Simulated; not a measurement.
Input

```
crystal:
  lattice:
    - [0.0, 2.5975028127, 2.5975028127]
    - [2.5975028127, 0.0, 2.5975028127]
    - [2.5975028127, 2.5975028127, 0.0]
  atoms:
    - { symbol: Sr, position: [0.0, 0.0, 0.0] }
    - { symbol: O, position: [0.5, 0.5, 0.5] }
basis:
  ecutwfc: 420
kpoints:
  mp_grid: { grid: [8, 8, 8] }
hamiltonian:
  xc: pbe
scf:
  occupations: { method: fixed }
output:
  forces: true
  stress: true
  eigenvalues: true
  write_density: true
  write_potential: true
  elf: true
  volumetric_format: npy
relax:
  adjacent_minimum: "off"
  f_tol: 0.001
  max_steps: 60
  cell: { stress_tol: 0.02, p_target: -1.0 }
```

Launched as:

```sh
dft run input.yaml --threads 1 --pin off --max-ram 1228MiB --backend cpu --events-out ev --progress --plain --runs-dir out
```

Below, planes, directions and counts refer to the conventional cell (a = 5.22 Å, b = 5.22 Å, c = 5.22 Å, α = 90.00°, β = 90.00°, γ = 90.00°).

The fields are those of the run's last geometry, not of the input's.

Space group Fm-3m.

These are results of DFT PBE, scalar-relativistic, plane waves, PAW, not measurements.

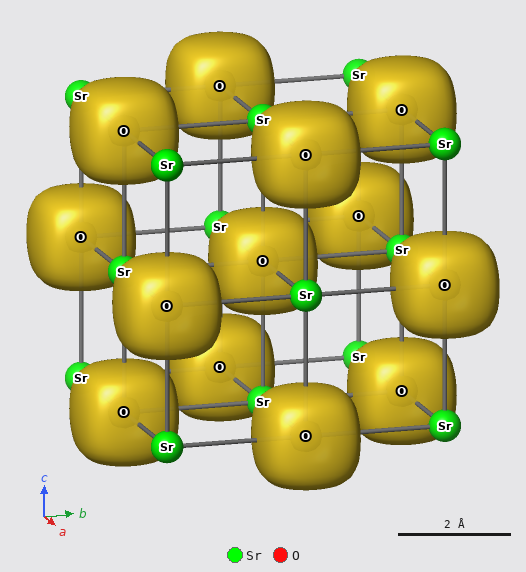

SrO. Isosurface of the ELF at 0.6 (yellow), seen slightly off an axis. Core shells and regions of very low density are left out. Sticks mark near contacts.

In a PAW calculation such maps are meaningful between the atoms, not at the nuclei.

Q: What do the ELF domains correspond to?

A: The ELF exceeds this value in four regions wrapped around O (the valence shell of each), counted in one cell of 8 atoms. Any copies at cell faces, edges or corners count once.

Values along some short contacts:
Sr–O (2.61 Å): the ELF is about 0.10 at the midpoint: a largely ionic contact.

Q: Metal or insulator at this level of theory?

A: It is gapped, with a Kohn–Sham gap of 3.3 eV on the k-point mesh (the band edges may lie off the mesh, which would make the gap smaller).

Timing: the PBE cell relaxation behind this (2 atoms in its input) took 6.2 s of wall time on one thread of Arm Neoverse V2, with a peak memory of 0.28 GiB. The host was shared with other jobs. The program was a development build.
